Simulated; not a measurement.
The compound is WN (space group P-6m2, No. 187), taken as a calculation's input that goes back to an entry of the Crystallography Open Database (an earlier step may have relaxed or displaced it).

```yaml
crystal:
  lattice:
    - [2.89000, 0.00000, 0.00000]
    - [-1.44500, 2.50281, 0.00000]
    - [0.00000, 0.00000, 2.83000]
  atoms:
    - { symbol: W, position: [0.33333, 0.66667, 0.50000] }
    - { symbol: N, position: [0.00000, 0.00000, 0.00000] }
```

Describe the stacking along c, with columns A (0, 0), B (1/3, 2/3), C (2/3, 1/3) of the hexagonal mesh.

N(A) – W(B) (two layers in 2.83 Å).

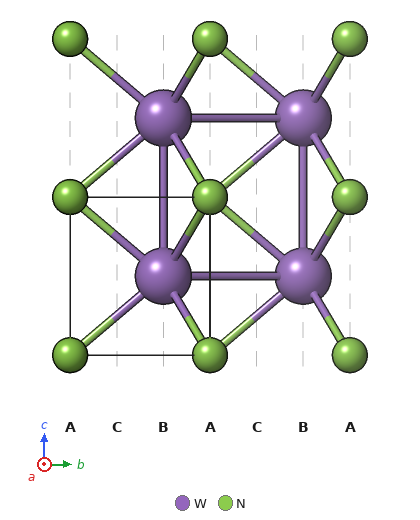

The picture looks along a close-packed row of the hexagonal mesh; c points upwards. The dashed lines mark the three columns A (0, 0), B (1/3, 2/3) and C (2/3, 1/3). The sequence starts with the first layer at or above the cell's origin.

Cost: the PBEsol single point behind this (2 atoms in its input) needed 8.3 s of wall time on one thread (processor not recorded). The program was a development build.
